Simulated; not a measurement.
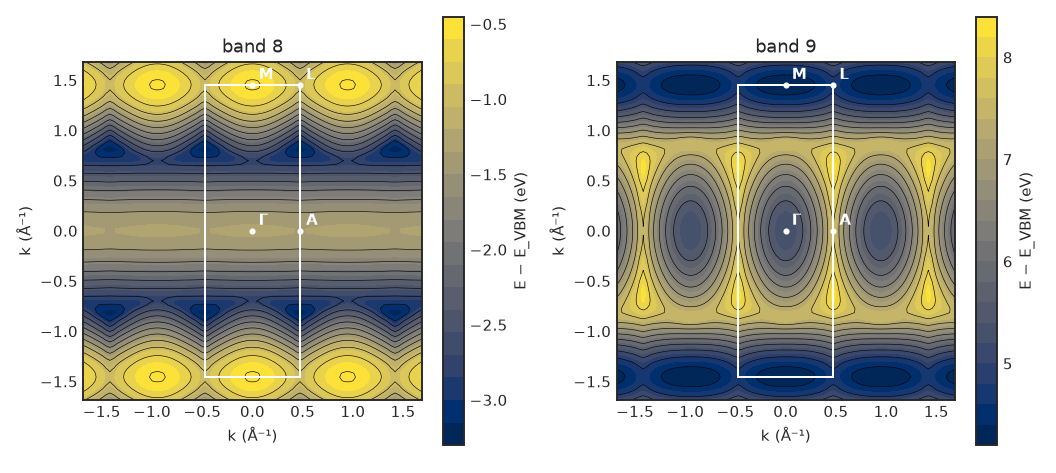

Two bands of BN in space group P6_3/mmc over the plane through Γ, A and M: the highest mostly filled and the lowest mostly empty one.

Computed with DFT PBE, scalar-relativistic, plane waves, PAW; levels and slopes on a dense k mesh at the converged density. No spin polarisation. Mesh 36×36×12, interpolated with the band slopes. Cell and positions as given, without relaxation (residual pressure 5 GPa).

### Give both levels and their distance at the named points.

```json
{"point": "Γ", "lower band (eV)": "−1.33", "upper band (eV)": "5.22", "distance (eV)": "6.55"}
{"point": "A", "lower band (eV)": "−1.35", "upper band (eV)": "7.60", "distance (eV)": "8.95"}
{"point": "M", "lower band (eV)": "−0.48", "upper band (eV)": "4.25", "distance (eV)": "4.73"}
{"point": "L", "lower band (eV)": "−0.97", "upper band (eV)": "4.71", "distance (eV)": "5.68"}
```

### Where are the band edges of the whole zone?

The valence band has six equivalent maxima on the K–Γ line, principal masses 0.55, 3.07 and 6.69 mₑ; the conduction band has three equivalent minima at M, principal masses 0.26, 2.33 and 3.06 mₑ. The gap is indirect, 4.25 eV at this level of theory (semilocal functionals give gaps that are too small, and can reorder valleys that lie close). Another valley lies within 0.05 eV of an edge.

The run behind this (4 atoms in its input) took 21 s of wall time on one thread of Intel Xeon Platinum 8259CL (Skylake/Cascade Lake), with a peak memory of 0.51 GiB. The command was `dft run input.yaml --threads 1 --pin off --max-ram 3072MiB --backend cpu --events-out ev --progress --plain --runs-dir out`. The host was shared, so the time is rough. The program was a development build.
